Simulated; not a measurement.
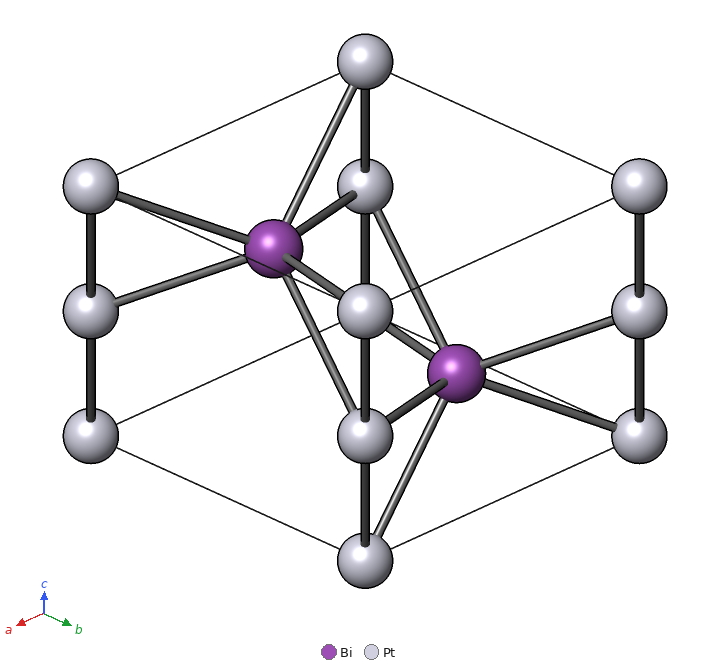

The image is a ball-and-stick drawing of a crystal, viewed along [111]. Lines trace the edges of the conventional unit cell.

Lattice: a = 4.23 Å, b = 4.23 Å, c = 5.41 Å, α = 90.00°, β = 90.00°, γ = 120.00°.

The composition is BiPt.

### Describe the coordination of Bi.

Each Bi has six Pt at about 2.8 Å.

### Describe the bonded network.

The bonds build a three-dimensional framework.

Its origin is a structure based on an entry of the Crystallography Open Database. It was relaxed at fixed volume with DFT r2SCAN, scalar-relativistic, plane waves, PAW.

At this level of theory the run's own cell isn't at rest (compressed, at 14 GPa), so its distances can differ from those at equilibrium, the more so the softer the solid.

The r2SCAN fixed-volume relaxation behind this (4 atoms in its input) took 2.4 min of wall time on one thread of Arm Neoverse V2, with a peak memory of 0.74 GiB. The host was shared, and the program was a development build.
